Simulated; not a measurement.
**Geometry relaxation of WSe2 (part 2 of 2)**

The same run, continued: WSe2 (P6₃/mmc, 6 atoms in the cell); DFT r2SCAN, scalar-relativistic, plane waves, PAW, no spin polarisation; cutoff 500 eV, 12×12×2 k-mesh, Gaussian smearing of 0.02 eV. The structure derives from a Materials Project entry.

Output, continued:
```
--- Per-component energies (eV) ---
  E_band       = -1880.481943
  E_kinetic    = 1379.464549
  E_local      = -12710.494855  (includes V_loc(G=0)·N_el)
  E_nonlocal   = -2376.504025
  E_hartree    = 6082.425584
  E_xc         = -892.485207
  E_vxc        = -944.453722  (∫ρ·V_xc dr)
  E_paw        = -24887.518561  (= ΣΔE_a)
  E_vpaw       = 559.055386  (= ΣTr[D̂ρ^β])
  E_aug_tail   = -0.000962  (compensation charges beyond the density's cutoff)
  E_vtau       = 47.600420  (kinetic-family band-sum trace: ∫τ·v_τ [+ j·A + Jᵃ·Aᵃ] dr)
  E_ewald      = -9297.433382
  E_core_change = -8.234979  (= ΣΔE_core)
  E_smearing   = -0.000000  (= −TS)
  E_closure    = 0.000000  (closes the sum)
  Σ components = -42710.781837   (vs F -42710.781837, Δ=0.00e0)
--- Forces (eV/Å), atoms counted from 1 ---
  atom   1  W      0.00000000    -0.00000000     0.00000000
  atom   2  W      0.00000000     0.00000000    -0.00000000
  atom   3  Se    -0.00000000     0.00000000    -0.00456501
  atom   4  Se    -0.00000000    -0.00000000    -0.00456501
  atom   5  Se    -0.00000000     0.00000000     0.00456501
  atom   6  Se     0.00000000    -0.00000000     0.00456501
  max |Σ_I F_I| component: 4.63e-18 eV/Å
--- Stress (GPa, compression-positive) ---
       -0.008509       0.000000      -0.000000
        0.000000      -0.008509       0.000000
       -0.000000       0.000000      -0.049137
  P = ⅓ Tr σ = -0.0221 GPa (-0.221 kbar)
--- Band table (eV; the first three rows and the last of 38) ---
  k-point 0: bands = ["-64.7169", "-64.7169", "-37.1798", "-37.1798", "-37.1798", "-37.1798", "-37.1790", "-37.1790", "-37.1790", "-37.1790", "-37.1476", "-37.1476", "-37.1475", "-37.1475", "-37.1462", "-37.1462", "-37.1461", "-37.1461", "-37.1333", "-37.1332", "-37.1307", "-37.1306", "-28.3416", "-28.3416", "-28.2355", "-28.2355", "-28.2355", "-28.2355", "-4.2410", "-4.1284", "-2.9262", "-2.7277", "4.4512", "5.1200", "8.1872", "8.6541", "8.6541", "8.6618", "8.6618", "9.8149", "9.8149", "9.8383", "9.8383", "9.9232", "10.5799", "11.4173", "14.2738", "14.2738", "14.2965", "14.2965", "14.4140", "14.4140", "14.5087", "14.5087", "16.3436", "16.9950"]
  k-point 1: bands = ["-64.7169", "-64.7169", "-37.1798", "-37.1798", "-37.1798", "-37.1798", "-37.1790", "-37.1790", "-37.1790", "-37.1790", "-37.1476", "-37.1476", "-37.1476", "-37.1476", "-37.1461", "-37.1461", "-37.1461", "-37.1461", "-37.1333", "-37.1333", "-37.1306", "-37.1306", "-28.3416", "-28.3416", "-28.2355", "-28.2355", "-28.2355", "-28.2355", "-4.1883", "-4.1883", "-2.8240", "-2.8240", "4.7489", "4.7489", "8.6579", "8.6579", "8.6579", "8.6579", "8.9153", "8.9153", "9.8266", "9.8266", "9.8266", "9.8266", "11.1732", "11.1732", "14.2810", "14.2810", "14.2810", "14.2810", "14.4655", "14.4655", "14.4655", "14.4655", "16.6831", "16.6831"]
  k-point 2: bands = ["-64.7162", "-64.7162", "-37.1797", "-37.1797", "-37.1795", "-37.1795", "-37.1791", "-37.1791", "-37.1787", "-37.1787", "-37.1477", "-37.1477", "-37.1476", "-37.1476", "-37.1464", "-37.1463", "-37.1462", "-37.1461", "-37.1332", "-37.1331", "-37.1305", "-37.1304", "-28.3383", "-28.3382", "-28.2513", "-28.2513", "-28.2391", "-28.2391", "-4.1343", "-4.0221", "-2.8716", "-2.6784", "4.5865", "5.2546", "8.0516", "8.3393", "8.3521", "8.7535", "8.7644", "9.2065", "9.6344", "9.6610", "9.7991", "10.2753", "10.5851", "11.2820", "14.0291", "14.0811", "14.1305", "14.2003", "14.2701", "14.3797", "14.4490", "14.4956", "16.9185", "17.5181"]
  k-point 37: bands = ["-64.7053", "-64.7053", "-37.1781", "-37.1781", "-37.1766", "-37.1766", "-37.1764", "-37.1764", "-37.1762", "-37.1762", "-37.1497", "-37.1497", "-37.1485", "-37.1485", "-37.1474", "-37.1474", "-37.1473", "-37.1473", "-37.1310", "-37.1310", "-37.1281", "-37.1281", "-28.4102", "-28.4102", "-28.3828", "-28.3828", "-28.2854", "-28.2854", "-1.8678", "-1.8678", "-1.7140", "-1.7140", "5.6367", "5.6367", "5.7340", "5.7340", "6.6851", "6.6851", "7.1783", "7.1783", "7.8474", "7.8474", "8.7294", "8.7294", "11.1904", "11.1904", "12.8458", "12.8458", "14.2425", "14.2425", "14.8888", "14.8888", "16.2474", "16.2474", "17.8295", "17.8295"]
--- Relaxed structure (3 steps of the walk, 2 accepted, 1 SCFs on fresh bases) ---
  F+E_penalty+E_count = -42710.78183696 eV   max|allowed force component| = 4.565e-3 eV/Å   (the final SCF, on the basis selected at the relaxed cell)
  cell:  # Å, volume = 130.6665 Å³
    - [3.315115628679063, -6.712322783765449e-34, -8.390403479706811e-35]
    - [-1.6575578143395315, 2.870974350918889, -3.0711008215740443e-35]
    - [-3.4717732809371325e-34, -3.4717732809371325e-34, 13.728916153028646]
  atoms:
    - { symbol: W, position: [0.6666666666666666, 0.3333333333333333, 0.7499999999999999] }
    - { symbol: W, position: [0.3333333333333333, 0.6666666666666666, 0.24999999999999997] }
    - { symbol: Se, position: [0.3333333333333333, 0.6666666666666666, 0.8710528359494384] }
    - { symbol: Se, position: [0.6666666666666666, 0.3333333333333333, 0.37105283594943855] }
    - { symbol: Se, position: [0.3333333333333333, 0.6666666666666666, 0.6289471640505615] }
    - { symbol: Se, position: [0.6666666666666666, 0.3333333333333333, 0.12894716405056147] }
```

Trajectory as extended XYZ (Å, eV, eV/Å), 4 frames, from step=1 to step=4:
```
6
Lattice="3.3199 0.0000 0.0000 -1.6600 2.8751 0.0000 0.0000 0.0000 13.7372" Properties=species:S:1:pos:R:3:forces:R:3 step=1 energy=-42710.78127 pressure_GPa=-0.41
W     1.6600    0.9584   10.3029    0.0000   0.0000   0.0000
W     0.0000    1.9168    3.4343    0.0000   0.0000   0.0000
Se    0.0000    1.9168   11.9651    0.0000   0.0000  -0.0398
Se    1.6600    0.9584    5.0965    0.0000   0.0000  -0.0398
Se    0.0000    1.9168    8.6407    0.0000   0.0000   0.0398
Se    1.6600    0.9584    1.7721    0.0000   0.0000   0.0398
6
Lattice="3.3057 0.0000 0.0000 -1.6528 2.8628 0.0000 0.0000 0.0000 13.7258" Properties=species:S:1:pos:R:3:forces:R:3 step=2 energy=-42710.78051 pressure_GPa=0.51 accepted=F
W     1.6528    0.9543   10.2944    0.0000   0.0000   0.0000
W     0.0000    1.9085    3.4315    0.0000   0.0000   0.0000
Se    0.0000    1.9085   11.9586    0.0000   0.0000   0.0136
Se    1.6528    0.9543    5.0957    0.0000   0.0000   0.0136
Se    0.0000    1.9085    8.6301    0.0000   0.0000  -0.0136
Se    1.6528    0.9543    1.7672    0.0000   0.0000  -0.0136
6
Lattice="3.3151 0.0000 0.0000 -1.6576 2.8710 0.0000 0.0000 0.0000 13.7289" Properties=species:S:1:pos:R:3:forces:R:3 step=3 energy=-42710.78193 pressure_GPa=-0.02
W     1.6576    0.9570   10.2967    0.0000   0.0000   0.0000
W     0.0000    1.9140    3.4322    0.0000   0.0000   0.0000
Se    0.0000    1.9140   11.9586    0.0000   0.0000  -0.0046
Se    1.6576    0.9570    5.0942    0.0000   0.0000  -0.0046
Se    0.0000    1.9140    8.6348    0.0000   0.0000   0.0046
Se    1.6576    0.9570    1.7703    0.0000   0.0000   0.0046
6
Lattice="3.3151 0.0000 0.0000 -1.6576 2.8710 0.0000 0.0000 0.0000 13.7289" Properties=species:S:1:pos:R:3:forces:R:3 step=4 energy=-42710.78184 pressure_GPa=-0.02
W     1.6576    0.9570   10.2967    0.0000   0.0000   0.0000
W     0.0000    1.9140    3.4322    0.0000   0.0000   0.0000
Se    0.0000    1.9140   11.9586    0.0000   0.0000  -0.0046
Se    1.6576    0.9570    5.0942    0.0000   0.0000  -0.0046
Se    0.0000    1.9140    8.6348    0.0000   0.0000   0.0046
Se    1.6576    0.9570    1.7703    0.0000   0.0000   0.0046
```

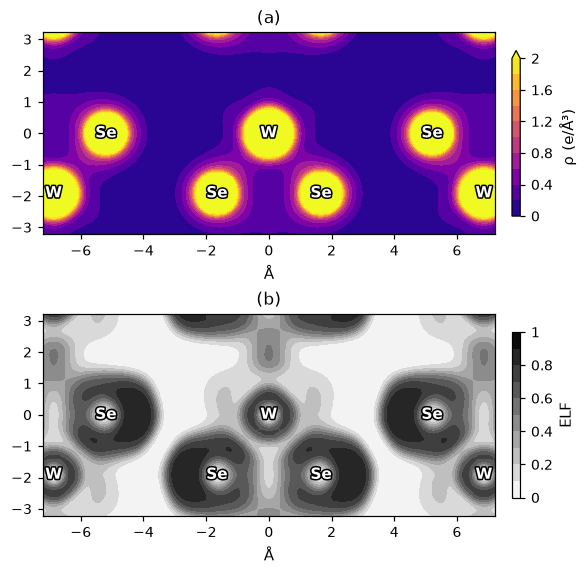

Fig. 1: (a) valence electron density; (b) electron localisation function on the (110) plane of the conventional cell. Atoms in the plane: W and Se. W–Se (2.53 Å): ρ at the midpoint is about 0.56 e/Å³; the ELF is about 0.55 at the midpoint. Away from the nuclei the density in this plane falls to 0.01 e/Å³ at its lowest. The strong features right at W lie inside the PAW spheres (semicore, d or f shells) and say nothing about bonding. The plotted fields are those of the smooth pseudo-waves, so they aren't physical inside the PAW spheres.

This output came from the following input.

The input:
```yaml
crystal:
  lattice:
    - [3.3199329218, 0.0, 0.0]
    - [-1.6599664609, 2.8751462491, 0.0]
    - [0.0, 0.0, 13.7371873]
  atoms:
    - { symbol: W, position: [0.66666667, 0.33333333, 0.75] }
    - { symbol: W, position: [0.33333333, 0.66666667, 0.25] }
    - { symbol: Se, position: [0.33333333, 0.66666667, 0.87100079] }
    - { symbol: Se, position: [0.66666667, 0.33333333, 0.37100079] }
    - { symbol: Se, position: [0.33333333, 0.66666667, 0.62899921] }
    - { symbol: Se, position: [0.66666667, 0.33333333, 0.12899921] }
basis:
  ecutwfc: 500
kpoints:
  mp_grid: { grid: [12, 12, 2] }
hamiltonian:
  xc: r2scan
scf:
  occupations: { method: gaussian, width: 0.02 }
output:
  forces: true
  stress: true
  eigenvalues: true
  write_density: true
  write_potential: true
  elf: true
  volumetric_format: npy
relax:
  adjacent_minimum: "off"
  f_tol: 0.005
  max_steps: 80
  cell: { stress_tol: 0.05 }
```

Run as:
```bash
dft run input.yaml --threads 1 --pin off --max-ram 2560MiB --backend cpu --events-out ev --progress --plain --runs-dir out
```

Key numbers:

```csv
quantity,value
outcome,converged
space group (tolerance 0.01 Å),P6₃/mmc (194)
electrons treated,92
free energy,−42710.7818 eV
Fermi energy,12.092 eV
gap on the k-point mesh,1.35 eV
pressure,−0.02 GPa
final volume,130.67 Å³
largest force (length of the vector) at the end,0.005 eV/Å
final cell,"a = 3.315 Å, b = 3.315 Å, c = 13.729 Å, α = 90.00°, β = 90.00°, γ = 120.00°"
hardware,"1 thread of Intel Xeon @ 2.50GHz (Skylake/Cascade Lake), 189 GiB of memory available, shared host"
wall time,4 min
peak memory,0.86 GiB
```

Spin–orbit coupling is left out, which matters for W.
